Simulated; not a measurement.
## Geometry relaxation of C12Cl (part 3 of 3)

The same run, continued: C12Cl (slab, 13 atoms in the cell); DFT PBE, scalar-relativistic, plane waves, PAW, PAW set soft_1, no spin polarisation; cutoff 420 eV, 6×3×1 k-mesh, Gaussian smearing of 0.1 eV. The structure derives from a Materials Project entry. The input holds or restrains some coordinates.

Geometry of the input (Å; fractional positions):
```
4.9327  0.0000  0.0000
-1.2332  8.7859  0.0000
0.0000  0.0000  20.2907
C  0.0197  0.0788  0.1971
C  0.5197  0.0788  0.1971
C  0.2746  0.0985  0.2312
C  0.7746  0.0985  0.2312
C  0.2845  0.1379  0.2992
C  0.7845  0.1379  0.2992
C  0.0393  0.1572  0.3324
C  0.5393  0.1572  0.3324
C  0.0497  0.1987  0.4035
C  0.5497  0.1987  0.4035
C  0.3041  0.2163  0.4332
C  0.8041  0.2163  0.4332
Cl 0.6791  0.9663  0.4254
```

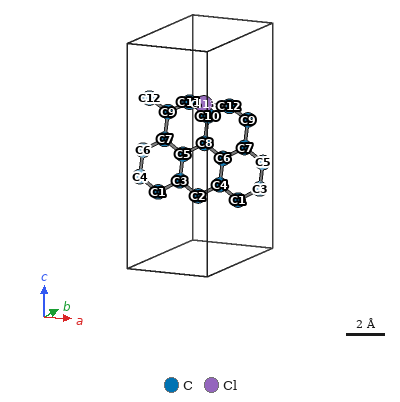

Figure 1. The geometry at step 4 of the log (ball-and-stick view of the cell of the calculation, with the vacuum cut short, seen slightly off an axis; neighbours outside the cell are drawn fainter; atoms are numbered from 1 in the order of the input).

### What the program printed, continued
```
SCF iter   1: F=—  HF=-4077.724600 eV  |F-HF|=—  |Δ(HF+E_count)|=         —  Δρ=2.32e-5  dr2=5.73e-6  ethr=1.04e-8  p=-0.192 e·Å  D=-3.94e-2 V/Å  ΔV_dip=0.80 eV  dr2_dipole=1.02e-7  V_vac-E_F(+/−)=7.13/6.33 eV  ⟨swp⟩=1.0  Hψ=1060  notcnv=0
efield: sawtooth ramp at fractional position 0.7952 (handed on by an earlier solve), width 0.0400; the density the first Hamiltonian is built on has a dipole p = -0.192 e·Å; the dipole correction subtracts the counter field D = -3.94e-2 V/Å, which shifts the + side's vacuum level by +0.80 eV against the − side's; the planar-averaged density in the ramp window peaks in size at 5.0e-7 e/Å³
preconditioner: auto → LDOS  [metal: Δε(μ)=0.021 eV  Ē_g=12.176 eV  σ=0.100 eV  W_gap=0.12  n_scr=84 (ndim 8)  ℏωp=9.3 eV  f_vac=0.763  D(μ)=13.72/eV (n_scr^D=76)  β→1.0]
SCF iter   2: F=—  HF=-4077.724633 eV  |F-HF|=—  |Δ(HF+E_count)|=   3.30e-5  Δρ=1.38e-5  dr2=3.87e-6  ethr=1.04e-8  p=-0.192 e·Å  D=-3.94e-2 V/Å  ΔV_dip=0.80 eV  dr2_dipole=9.04e-7  V_vac-E_F(+/−)=7.13/6.33 eV  ⟨swp⟩=2.6  Hψ=598  notcnv=0
SCF iter   3: F=—  HF=-4077.724633 eV  |F-HF|=—  |Δ(HF+E_count)|=   9.05e-9  Δρ=4.78e-6  dr2=3.58e-7  ethr=7.04e-9  p=-0.191 e·Å  D=-3.94e-2 V/Å  ΔV_dip=0.80 eV  dr2_dipole=4.11e-8  V_vac-E_F(+/−)=7.13/6.33 eV  ⟨swp⟩=1.5  Hψ=445  notcnv=0
SCF iter   4: F=—  HF=-4077.724633 eV  |F-HF|=—  |Δ(HF+E_count)|=   5.96e-7  Δρ=2.65e-6  dr2=1.06e-7  ethr=1.82e-10  p=-0.191 e·Å  D=-3.94e-2 V/Å  ΔV_dip=0.80 eV  dr2_dipole=1.52e-8  V_vac-E_F(+/−)=7.13/6.33 eV  ⟨swp⟩=17.8  Hψ=3264  notcnv=0
iter 5 did not close the SCF: its close was put off until two iterations running show no level that it waits for move by more than its bar (scf_convergence_deferred on its scf_iter line)
SCF iter   5: F=-4077.724633 eV  HF=-4077.724633 eV  |F-HF|=7.38e-8  |Δ(HF+E_count)|=   6.54e-8  Δρ=1.47e-6  dr2=2.87e-8  ethr=1.82e-10  p=-0.191 e·Å  D=-3.94e-2 V/Å  ΔV_dip=0.80 eV  dr2_dipole=1.54e-9  V_vac-E_F(+/−)=7.13/6.33 eV  ⟨swp⟩=12.2  Hψ=2780  notcnv=0
SCF iter   6: F=-4077.724633 eV  HF=-4077.724633 eV  |F-HF|=3.46e-8  |Δ(HF+E_count)|=   4.67e-8  Δρ=9.13e-7  dr2=1.54e-8  ethr=5.22e-11  p=-0.191 e·Å  D=-3.94e-2 V/Å  ΔV_dip=0.80 eV  dr2_dipole=1.39e-9  V_vac-E_F(+/−)=7.13/6.33 eV  ⟨swp⟩=9.8  Hψ=2651  notcnv=0
SCF 8 converged in 6 iterations: F = -4077.724633 eV  dr2 = 1.54e-8
relax step   8: F+E_penalty+E_count = -4077.72463330 eV  Δ(F+E_penalty+E_count) = -3.456e-6 eV  max|allowed force component| = 1.214e-2 eV/Å  Δτ_max = 0.0000 Å  (6 SCF iters, accepted)
WARN: The output density's exchange-correlation potential varies sharply where the density is thin. Do not read a vacuum level from v_tot or v_xc, or from such a field of the output density. On a cell that repeats whose density bears no net charge and no dipole along the vacuum's axis use v_es (v_loc + v_h of the components); under efield.dipole_correction with no amplitude use v_es + v_field, which holds any external_charges[].barrier, or the levels of the report's work_function block, which leave it out; under a non-zero efield.amplitude the vacuum is tilted and has no level; on a cell that repeats and bears such a dipole with no correction it is tilted too, and efield.dipole_correction with no amplitude gives each side of its ramp a level where efield: is served; in a cell that repeats whose density bears a net charge (total_charge, or a fill off its count) it is curved and has none; of a slab under crystal.periodic whose density bears no net charge use v_es, which has a level on each side, short of where the two are joined; of another it falls or rises all the way out and has none; of a slab beside external_charges read slab_vacuum_level instead, which it has where they leave it neutral. The grid or the basis barely resolves most such structure, and the values can differ between equally converged runs; as a rule a tighter scf.convergence.dr2_threshold does not remove it. Where the density itself ripples (under the LDA too) a higher basis.ecutwfc lessens it. The files hold the spikes' plane waves up to the density's cutoff. Files: v_tot_of_output_density and the like, and their columns of v_z.tsv (output.write_potential); v_xc_of_output_density and the like, and their columns of v_comp_z.tsv (output.write_potential_components). Measured: with its Gaussian average of σ = 0.25 Å subtracted twice, the exchange-correlation potential is over 0.1 eV at 4582 of the grid points where the equally averaged density (valence and model cores) is under 1e-3 e/Å³, and 1.35 eV at the most among them, at an averaged density of 1.5e-4 e/Å³. The input density's (outcome.potential() and, of a run that writes arrays, v_tot and v_xc) is over 0.1 eV, so measured, at 4539 points of its own thin density, 1.35 eV at the most. See output.write_potential in the manual, Limitations
SCF converged after 6 iterations
Free energy (F): -4077.724633 eV
Harris-Foulkes:  -4077.724633 eV  (|F-HF|=3.46e-8)
Internal energy: -4077.656029 eV  (E = F + TS)
E sigma→0 (E₀):  -4077.690331 eV
Entropy (-TS):   -0.068605 eV (-5.277 meV/atom)
Fermi energy:    -4.754566 eV
Dipole field:    D = -0.039370 V/Å  (p = -0.191324 e·Å, saw-weighted, corrected)
Work function:   Φ+ = 7.1263 eV   Φ− = 6.3274 eV
Levels:          The Fermi level and band energies are counted from a zero that moves with the ramp; work functions are not
--- Per-component energies (eV) ---
  E_band       = -671.842826
  E_kinetic    = 1184.570918
  E_local      = -15689.863653  (includes V_loc(G=0)·N_el)
  E_nonlocal   = 317.640391
  E_hartree    = 7201.528415
  E_xc         = -659.132235
  E_vxc        = -794.267240  (∫ρ·V_xc dr)
  E_paw        = -1857.725584  (= ΣΔE_a)
  E_vpaw       = -93.973909  (= ΣTr[D̂ρ^β])
  E_aug_tail   = 0.000299  (compensation charges beyond the density's cutoff)
  E_efield     = 0.003766  (sawtooth field / dipole correction)
  E_vefield    = 0.985996  (∫n·V_field dr)
  E_ewald      = 5425.321656
  E_smearing   = -0.068605  (= −TS)
  E_closure    = -0.000000  (closes the sum)
  Σ components = -4077.724633   (vs F -4077.724633, Δ=0.00e0)
--- Forces (eV/Å), atoms counted from 1 ---
  atom   1  C      0.02961794     0.45241887     1.83380539
  atom   2  C     -0.02528673     0.39586727     1.84271609
  atom   3  C     -0.01407623    -0.83080852    -3.16138341
  atom   4  C      0.00493808    -0.72720018    -3.19496218
  atom   5  C     -0.02155534     0.40593114     1.41972409
  atom   6  C      0.04053134     0.30973708     1.46006797
  atom   7  C      0.14329669     0.34270579     0.21493249
  atom   8  C     -0.21628611     0.52345564     0.30834757
  atom   9  C      0.93409913     0.03429279     0.02504447
  atom  10  C     -0.87694542     0.16210140    -0.48467826
  atom  11  C     -0.07717536    -0.24671298    -1.07048877
  atom  12  C     -0.26031456    -2.17505226     0.79463876
  atom  13  Cl     0.33915560     1.35327918     0.01213809
  max |Σ_I F_I| component: 9.77e-5 eV/Å
--- Band table (eV; the first three rows and the last of 10) ---
  k-point 0: bands = ["-23.2255", "-21.6159", "-19.2900", "-19.0795", "-19.0145", "-17.8628", "-17.3554", "-17.2355", "-15.4618", "-15.4267", "-14.8226", "-11.7215", "-11.5598", "-11.1692", "-10.8081", "-10.5462", "-9.6275", "-9.4101", "-7.8979", "-7.6880", "-6.6599", "-6.6485", "-6.3251", "-5.6777", "-5.3568", "-5.1014", "-5.0258", "-4.9017", "-4.0212", "-3.6883", "-3.3898", "-2.0553", "-1.7047", "-0.5582", "0.1200", "1.1866", "1.6170", "2.0300", "2.3795", "2.4813", "2.5285"]
  k-point 1: bands = ["-23.2255", "-21.6159", "-19.2900", "-19.0795", "-19.0145", "-17.8628", "-17.3554", "-17.2355", "-15.4618", "-15.4267", "-14.8227", "-11.7214", "-11.5598", "-11.1693", "-10.8082", "-10.5461", "-9.6272", "-9.4101", "-7.8979", "-7.6877", "-6.6599", "-6.6484", "-6.3275", "-5.6772", "-5.3569", "-5.1025", "-5.0258", "-4.9002", "-4.0195", "-3.6883", "-3.3877", "-2.0555", "-1.7047", "-0.5667", "0.3928", "1.2076", "1.4399", "1.8112", "2.0810", "2.3683", "2.6117"]
  k-point 2: bands = ["-23.1045", "-21.4998", "-20.2611", "-19.1857", "-18.8217", "-17.7701", "-17.3399", "-16.5725", "-15.9988", "-14.7405", "-14.1349", "-12.3700", "-11.0572", "-11.0253", "-10.9926", "-10.7992", "-9.8847", "-9.4917", "-8.3841", "-7.7989", "-7.5352", "-6.6912", "-6.1458", "-5.5974", "-5.3653", "-5.1522", "-4.8877", "-4.7787", "-4.0898", "-3.8416", "-3.4829", "-1.8098", "-0.6194", "-0.3857", "0.2908", "1.3652", "1.7830", "2.1225", "2.5105", "2.5827", "2.6831"]
  k-point 9: bands = ["-22.1761", "-22.1079", "-20.6377", "-20.5063", "-18.4210", "-18.2496", "-17.6295", "-14.6147", "-14.5857", "-13.4307", "-13.3611", "-12.7504", "-12.7400", "-11.1789", "-11.1468", "-10.4814", "-10.4454", "-9.9376", "-9.8396", "-8.5769", "-8.2532", "-6.6891", "-6.2818", "-5.8596", "-5.4992", "-5.1769", "-4.7680", "-4.7470", "-4.6502", "-4.2274", "-1.5479", "-1.5018", "1.0172", "1.0531", "1.7142", "2.1125", "2.3993", "2.7511", "2.9172", "3.0324", "3.0765"]
--- Relaxed structure (8 steps of the walk, 8 accepted, 0 SCFs on fresh bases) ---
  F+E_penalty+E_count = -4077.72463330 eV   max|allowed force component| = 1.214e-2 eV/Å
  atoms:
    - { symbol: C, position: [0.019700504499999997, 0.0788020181, 0.19713450869999996] }
    - { symbol: C, position: [0.5197005045, 0.0788020181, 0.19713450869999996] }
    - { symbol: C, position: [0.2746256306, 0.0985025226, 0.23117041709999997] }
    - { symbol: C, position: [0.7746256306000001, 0.0985025226, 0.23117041709999997] }
    - { symbol: C, position: [0.2844758829, 0.1379035317, 0.2992422339] }
    - { symbol: C, position: [0.7844758829000001, 0.1379035317, 0.2992422339] }
    - { symbol: C, position: [0.0392966974, 0.1571967136, 0.33240235169999993] }
    - { symbol: C, position: [0.5392966973999999, 0.1571967136, 0.33240235169999993] }
    - { symbol: C, position: [0.049676942599999996, 0.19872122679999998, 0.4035397394] }
    - { symbol: C, position: [0.5496769425999999, 0.19872122679999998, 0.4035397394] }
    - { symbol: C, position: [0.3040736089, 0.21631072969999998, 0.4332382874999999] }
    - { symbol: C, position: [0.8040736089, 0.21631072969999998, 0.4332382874999999] }
    - { symbol: Cl, position: [0.6790736089, 0.9663107297, 0.48375400540028013] }
```

### Trajectory as extended XYZ (Å, eV, eV/Å), 8 frames, from step=1 to step=8
```
13
Lattice="4.9327 0.0000 0.0000 -1.2332 8.7859 0.0000 0.0000 0.0000 20.2907" Properties=species:S:1:pos:R:3:forces:R:3 step=1 energy=-4076.54444
C     0.0000    0.6923    4.0000    0.0162   0.4565   1.7961
C     2.4663    0.6923    4.0000    0.0152   0.4436   1.7808
C     1.2332    0.8654    4.6906   -0.0189  -0.8934  -3.3558
C     3.6995    0.8654    4.6906   -0.0320  -0.7755  -2.9649
C     1.2332    1.2116    6.0718    0.0895   0.5430   1.5954
C     3.6995    1.2116    6.0718    0.0900   0.5952   1.3431
C     0.0000    1.3811    6.7447    0.3252   0.4242   0.0158
C     2.4663    1.3811    6.7447   -0.6520   0.9249  -0.4082
C     0.0000    1.7459    8.1881    1.9912   0.6174  -0.7828
C     2.4663    1.7459    8.1881   -1.7460   0.4689  -1.4719
C     1.2332    1.9005    8.7907   -0.6275   0.0993  -0.9494
C     3.6995    1.9005    8.7907    0.2020  -1.3933   1.3646
Cl    2.1580    8.4899    8.6307    0.3470  -1.5107   2.0377
13
Lattice="4.9327 0.0000 0.0000 -1.2332 8.7859 0.0000 0.0000 0.0000 20.2907" Properties=species:S:1:pos:R:3:forces:R:3 step=2 energy=-4076.90432
C     0.0000    0.6923    4.0000    0.0154   0.4686   1.7737
C     2.4663    0.6923    4.0000    0.0100   0.4515   1.7670
C     1.2332    0.8654    4.6906   -0.0259  -0.9005  -3.2913
C     3.6995    0.8654    4.6906   -0.0174  -0.7900  -2.9687
C     1.2332    1.2116    6.0718    0.0476   0.4979   1.5694
C     3.6995    1.2116    6.0718    0.0802   0.4772   1.4352
C     0.0000    1.3811    6.7447    0.2856   0.3953   0.0902
C     2.4663    1.3811    6.7447   -0.5422   0.7942  -0.1454
C     0.0000    1.7459    8.1881    1.8860   0.5277  -0.7104
C     2.4663    1.7459    8.1881   -1.6627   0.4471  -1.3871
C     1.2332    1.9005    8.7907   -0.5922   0.0324  -1.0813
C     3.6995    1.9005    8.7907    0.1149  -1.6067   1.2833
Cl    2.1580    8.4899    8.8257    0.4004  -0.7979   1.6618
13
Lattice="4.9327 0.0000 0.0000 -1.2332 8.7859 0.0000 0.0000 0.0000 20.2907" Properties=species:S:1:pos:R:3:forces:R:3 step=3 energy=-4077.19526
C     0.0000    0.6923    4.0000    0.0131   0.4758   1.7633
C     2.4663    0.6923    4.0000    0.0071   0.4495   1.7590
C     1.2332    0.8654    4.6906   -0.0258  -0.9051  -3.2449
C     3.6995    0.8654    4.6906   -0.0087  -0.7846  -2.9784
C     1.2332    1.2116    6.0718    0.0121   0.4660   1.5416
C     3.6995    1.2116    6.0718    0.0787   0.3983   1.4708
C     0.0000    1.3811    6.7447    0.2560   0.3844   0.1467
C     2.4663    1.3811    6.7447   -0.4573   0.7032   0.0578
C     0.0000    1.7459    8.1881    1.7317   0.4222  -0.5953
C     2.4663    1.7459    8.1881   -1.5515   0.4344  -1.2540
C     1.2332    1.9005    8.7907   -0.5070  -0.0264  -1.1776
C     3.6995    1.9005    8.7907    0.0146  -1.8310   1.1846
Cl    2.1580    8.4899    9.0207    0.4370  -0.1876   1.3264
13
Lattice="4.9327 0.0000 0.0000 -1.2332 8.7859 0.0000 0.0000 0.0000 20.2907" Properties=species:S:1:pos:R:3:forces:R:3 step=4 energy=-4077.42737
C     0.0000    0.6923    4.0000    0.0074   0.4742   1.7614
C     2.4663    0.6923    4.0000    0.0078   0.4358   1.7596
C     1.2332    0.8654    4.6906   -0.0245  -0.8999  -3.2126
C     3.6995    0.8654    4.6906   -0.0018  -0.7628  -3.0007
C     1.2332    1.2116    6.0718   -0.0115   0.4429   1.5083
C     3.6995    1.2116    6.0718    0.0747   0.3483   1.4792
C     0.0000    1.3811    6.7447    0.2283   0.3785   0.1866
C     2.4663    1.3811    6.7447   -0.3856   0.6412   0.1975
C     0.0000    1.7459    8.1881    1.5351   0.3076  -0.4459
C     2.4663    1.7459    8.1881   -1.3997   0.3965  -1.0906
C     1.2332    1.9005    8.7907   -0.3908  -0.0832  -1.2232
C     3.6995    1.9005    8.7907   -0.0891  -2.0363   1.0833
Cl    2.1580    8.4899    9.2207    0.4495   0.3568   0.9955
13
Lattice="4.9327 0.0000 0.0000 -1.2332 8.7859 0.0000 0.0000 0.0000 20.2907" Properties=species:S:1:pos:R:3:forces:R:3 step=5 energy=-4077.58990
C     0.0000    0.6923    4.0000    0.0071   0.4682   1.7767
C     2.4663    0.6923    4.0000    0.0038   0.4192   1.7779
C     1.2332    0.8654    4.6906   -0.0218  -0.8835  -3.1924
C     3.6995    0.8654    4.6906    0.0024  -0.7412  -3.0494
C     1.2332    1.2116    6.0718   -0.0225   0.4271   1.4757
C     3.6995    1.2116    6.0718    0.0659   0.3216   1.4763
C     0.0000    1.3811    6.7447    0.2015   0.3722   0.2079
C     2.4663    1.3811    6.7447   -0.3249   0.5994   0.2724
C     0.0000    1.7459    8.1881    1.3332   0.2008  -0.2867
C     2.4663    1.7459    8.1881   -1.2323   0.3320  -0.9066
C     1.2332    1.9005    8.7907   -0.2729  -0.1416  -1.2135
C     3.6995    1.9005    8.7907   -0.1747  -2.1740   0.9899
Cl    2.1580    8.4899    9.4157    0.4351   0.7996   0.6704
13
Lattice="4.9327 0.0000 0.0000 -1.2332 8.7859 0.0000 0.0000 0.0000 20.2907" Properties=species:S:1:pos:R:3:forces:R:3 step=6 energy=-4077.69038
C     0.0000    0.6923    4.0000    0.0150   0.4602   1.8042
C     2.4663    0.6923    4.0000   -0.0079   0.4048   1.8092
C     1.2332    0.8654    4.6906   -0.0182  -0.8583  -3.1768
C     3.6995    0.8654    4.6906    0.0046  -0.7282  -3.1203
C     1.2332    1.2116    6.0718   -0.0246   0.4152   1.4455
C     3.6995    1.2116    6.0718    0.0535   0.3105   1.4696
C     0.0000    1.3811    6.7447    0.1729   0.3608   0.2159
C     2.4663    1.3811    6.7447   -0.2686   0.5628   0.3039
C     0.0000    1.7459    8.1881    1.1296   0.1069  -0.1240
C     2.4663    1.7459    8.1881   -1.0540   0.2483  -0.6982
C     1.2332    1.9005    8.7907   -0.1643  -0.1999  -1.1592
C     3.6995    1.9005    8.7907   -0.2339  -2.2250   0.8944
Cl    2.1580    8.4899    9.6157    0.3958   1.1412   0.3343
13
Lattice="4.9327 0.0000 0.0000 -1.2332 8.7859 0.0000 0.0000 0.0000 20.2907" Properties=species:S:1:pos:R:3:forces:R:3 step=7 energy=-4077.72463
C     0.0000    0.6923    4.0000    0.0294   0.4519   1.8338
C     2.4663    0.6923    4.0000   -0.0251   0.3953   1.8429
C     1.2332    0.8654    4.6906   -0.0142  -0.8308  -3.1617
C     3.6995    0.8654    4.6906    0.0050  -0.7271  -3.1952
C     1.2332    1.2116    6.0718   -0.0217   0.4059   1.4198
C     3.6995    1.2116    6.0718    0.0407   0.3100   1.4607
C     0.0000    1.3811    6.7447    0.1429   0.3429   0.2155
C     2.4663    1.3811    6.7447   -0.2159   0.5236   0.3087
C     0.0000    1.7459    8.1881    0.9329   0.0341   0.0246
C     2.4663    1.7459    8.1881   -0.8755   0.1618  -0.4850
C     1.2332    1.9005    8.7907   -0.0775  -0.2473  -1.0702
C     3.6995    1.9005    8.7907   -0.2602  -2.1765   0.7953
Cl    2.1580    8.4899    9.8157    0.3391   1.3541   0.0119
13
Lattice="4.9327 0.0000 0.0000 -1.2332 8.7859 0.0000 0.0000 0.0000 20.2907" Properties=species:S:1:pos:R:3:forces:R:3 step=8 energy=-4077.72463
C     0.0000    0.6923    4.0000    0.0296   0.4524   1.8338
C     2.4663    0.6923    4.0000   -0.0253   0.3959   1.8427
C     1.2332    0.8654    4.6906   -0.0141  -0.8308  -3.1614
C     3.6995    0.8654    4.6906    0.0049  -0.7272  -3.1950
C     1.2332    1.2116    6.0718   -0.0216   0.4059   1.4197
C     3.6995    1.2116    6.0718    0.0405   0.3097   1.4601
C     0.0000    1.3811    6.7447    0.1433   0.3427   0.2149
C     2.4663    1.3811    6.7447   -0.2163   0.5235   0.3083
C     0.0000    1.7459    8.1881    0.9341   0.0343   0.0250
C     2.4663    1.7459    8.1881   -0.8769   0.1621  -0.4847
C     1.2332    1.9005    8.7907   -0.0772  -0.2467  -1.0705
C     3.6995    1.9005    8.7907   -0.2603  -2.1751   0.7946
Cl    2.1580    8.4899    9.8157    0.3392   1.3533   0.0121
```

### Results in brief

```tsv
quantity	value
outcome	converged under the restraints of the input
electrons treated	55
free energy	−4077.7246 eV
work function, top face	7.13 eV
work function, bottom face	6.33 eV
Fermi energy	−4.755 eV
gap on the k-point mesh	none (metallic)
final volume	879.36 Å³
work function (upper face)	7.13 eV
largest force (length of the vector) at the end, held atoms and coordinates included	3.277 eV/Å
hardware	4 threads of Arm Neoverse V2, 24 GiB of memory available, shared host
wall time	78 s (CPU time 5.1 min)
peak memory	1.3 GiB
```

### Remarks

The program warns: the exchange-correlation potential is rough where the density is thin. The cell holds an odd number of electrons but the run has no spin polarisation.
